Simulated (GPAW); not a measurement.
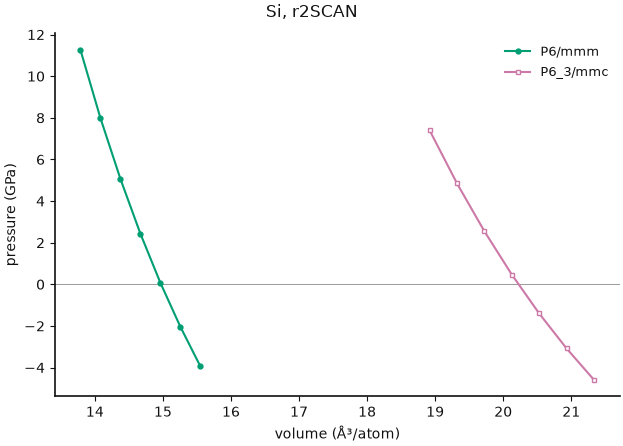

The figure shows the pressure against volume, with one curve for each structure, for Si.

Computed with GPAW 26.7.0: PAW DFT in plane waves, on a grid or in atomic orbitals, no spin polarisation; energies at scaled volumes of the given cell, shape and fractions fixed, counted from the fit's minimum, third-order Birch-Murnaghan fit. Level: r2SCAN.

```json
{"setting": "occupations", "value": "Fermi–Dirac"}
{"setting": "smearing width", "value": "0.05 eV"}
{"setting": "potentials", "value": "GPAW PAW data sets (gpaw data 1.2.1)"}
{"setting": "wave cutoff", "value": "600 eV"}
```

Settings that differ: P6/mmm: k mesh 12×12×11; P6_3/mmc: k mesh 7×7×4.

**Order the curves by fitted equilibrium volume, smallest first.**

P6/mmm 14.974, P6_3/mmc 20.225 Å³/atom.

**Order the curves by fitted bulk modulus, smallest first.**

P6_3/mmc 96.3, P6/mmm 113.4 GPa.

Note: the atomic fractions, and in a volume scan the shape, are frozen while scaling, which makes layered, chain and framework solids too stiff.

The computed values:

P6/mmm:
```tsv
volume (Å³/atom)	pressure (GPa)
13.79	11.26
14.08	7.99
14.37	5.07
14.67	2.44
14.96	0.08
15.25	-2.03
15.55	-3.93
```

P6_3/mmc:
```tsv
volume (Å³/atom)	pressure (GPa)
18.92	7.40
19.32	4.85
19.72	2.55
20.13	0.47
20.53	-1.40
20.93	-3.08
21.33	-4.59
```

Timing: of two timed runs behind this (r2SCAN equation of state), the shorter took 67 s of wall time and the longer 1.7 min, on 4 MPI ranks of Arm Neoverse V1 or Intel Xeon Platinum 8488C (Sapphire Rapids). The hosts were shared with other jobs.
